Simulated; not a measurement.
```xyz
2
Lattice="3.3469 0.0000 0.0000 0.0000 3.3469 0.0000 0.0000 0.0000 3.3469" Properties=species:S:1:pos:R:3 pbc="T T T"
Y     1.6734    1.6734    1.6734
Rh    0.0000    0.0000    0.0000
```

Space group Pm-3m; changed on purpose from its base cell (volume × 0.94); computed pressure about 8 GPa in this cell; computed without spin polarisation.

Computed with DFT r2SCAN, scalar-relativistic, plane waves, PAW.

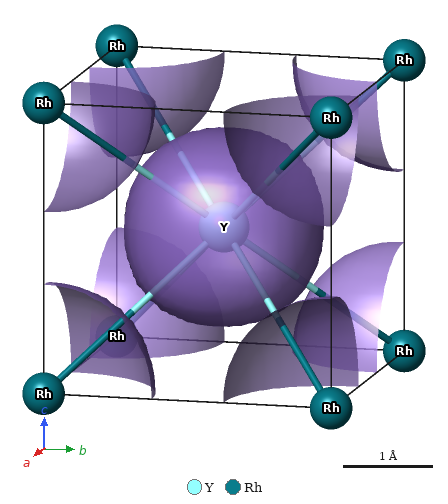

YRh. Isosurface of the valence pseudo-density at 0.3 e/Å³ (purple), seen slightly off an axis. Sticks mark near contacts.

What does this surface tell about the bonding?

At this value the density breaks into separate islands; it holds about 85 % of the electrons treated as valence (semicore included). It bridges none of the near contacts. It is pinched off along the shortest Y–Rh (2.90 Å) contacts. On the grid the lowest density along these lines, outside the cores, is 0.23 e/Å³ (Y–Rh, 2.90 Å).

Does the calculation give a band gap?

It has no gap at the Fermi level at this level of theory.

Cost: the r2SCAN single point behind this (2 atoms in its input) took 11 s on one thread (processor not recorded). The command was `dft run input.yaml --threads 1 --pin off --max-ram 2560MiB --backend cpu --events-out ev --progress --plain --runs-dir out`. The program was a development build.
